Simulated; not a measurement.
A periodic structure is given below.

```xyz
4
Lattice="4.1799 0.0000 0.0000 -2.0900 3.6199 0.0000 0.0000 0.0000 6.5921" Properties=species:S:1:pos:R:3 pbc="T T T"
Ge    2.0900    1.2066    0.4139
Ge    0.0000    2.4133    3.7100
Ge    2.0900    1.2066    2.8821
Ge    0.0000    2.4133    6.1782
```

**What would you see if this were drawn?**

The element is germanium. It is primitive hexagonal, space group P6_3/mmc (No. 194). The cell holds four atoms. The coordination shell of Ge holds four Ge in a tetrahedral arrangement at 2.47 to 2.55 Å. The bonds build a three-dimensional framework.

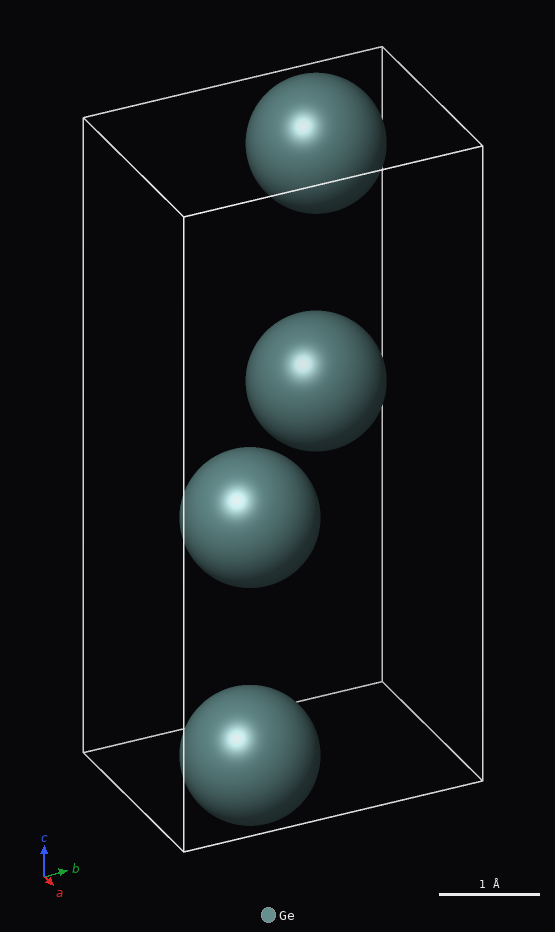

We look at a spheres-only model of the crystal slightly off an axis. The lines enclose the conventional unit cell; boundary atoms appear with their images.

The model was built from a structure listed in the Materials Project. The cell was then strained or its atoms displaced on purpose. A calculation with the program used it as input.

Cost: the PBE single point behind this (4 atoms in its input) needed 18 s (wall time) on 2 threads of Intel Xeon at 2.5 GHz (Skylake/Cascade Lake), with a peak memory of 0.53 GiB. The host was shared, and the program was a development build.
